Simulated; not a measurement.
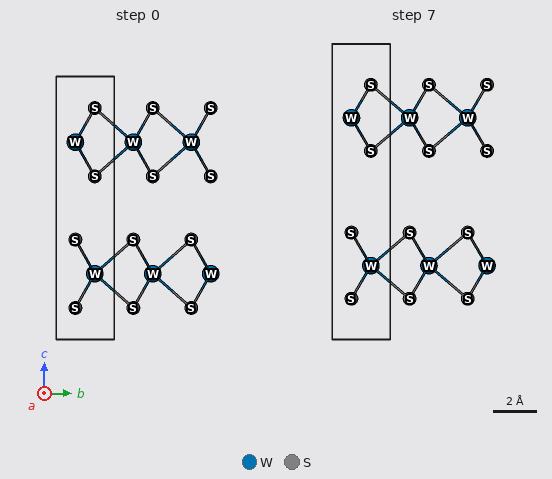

The structure of a crystal of WS₂ (set up in P6_3/mmc) (coarse preliminary run) before (left) and after (right) a relaxation, at one scale.

A ball-and-stick model of the cell of the calculation, repeated 1 × 3 × 1 with one cell outlined, seen along the a axis.

The calculation used DFT PBE, scalar-relativistic, plane waves, PAW.

Input
```yaml
crystal:
  lattice:
    - [3.1799996605, 0.0, 0.0]
    - [-1.5899998303, 2.75396049, 0.0]
    - [0.0, 0.0, 12.5]
  atoms:
    - { symbol: W, position: [0.3333333333, 0.6666666667, 0.25] }
    - { symbol: W, position: [0.6666666667, 0.3333333333, 0.75] }
    - { symbol: S, position: [0.3333333333, 0.6666666667, 0.62] }
    - { symbol: S, position: [0.6666666667, 0.3333333333, 0.12] }
    - { symbol: S, position: [0.3333333333, 0.6666666667, 0.88] }
    - { symbol: S, position: [0.6666666667, 0.3333333333, 0.38] }
basis:
  ecutwfc: 420
kpoints:
  mp_grid: { grid: [6, 6, 2] }
hamiltonian:
  xc: pbe
scf:
  occupations: { method: gaussian, width: 0.1 }
output:
  forces: true
  stress: true
  eigenvalues: true
relax:
  adjacent_minimum: "off"
  f_tol: 0.05
  max_steps: 80
  cell: { stress_tol: 0.5 }
```

Launched with:
```bash
dft run input.yaml --threads 2 --pin off --max-ram 5120MiB --backend cpu --events-out ev --progress --plain --runs-dir out
```

### Summarise the run.

The largest moves relative to the cell, 0.25 Å, are those of S3, S4, S5 and S6. S4 goes along +c. W stays in place. The volume changes by +12.9 %, with a = b 3.180 → 3.188 Å (+0.3 %), c 12.500 → 14.044 Å (+12.4 %). Near-neighbour distances that change, for instance: W1–S4 2.452 → 2.420 Å, W1–W1 3.180 → 3.188 Å. Among the angles between lasting bonds that change: S3–W2–S5 83.0° → 81.0°. The space group stays P6_3/mmc (No. 194). The energy falls by 32.9 meV per atom in 5 accepted moves (7 points after the start). The largest force component goes from 1.1 to 0.0031 eV/Å. The pressure goes from −3.68 to 0.05 GPa. The line search rejected the trial step at point 1 of the run, counted from 0. At 1 point the geometry stayed and the basis and grid were re-selected for the new cell (energy shift of 0.8 meV per atom at most each time). Cost: 13 s on 2 threads of Arm Neoverse V1 (shared host), peak memory 0.41 GiB.

Limits of the set-up: without a dispersion correction the spacing of layers or molecules that only dispersion holds together is unreliable.
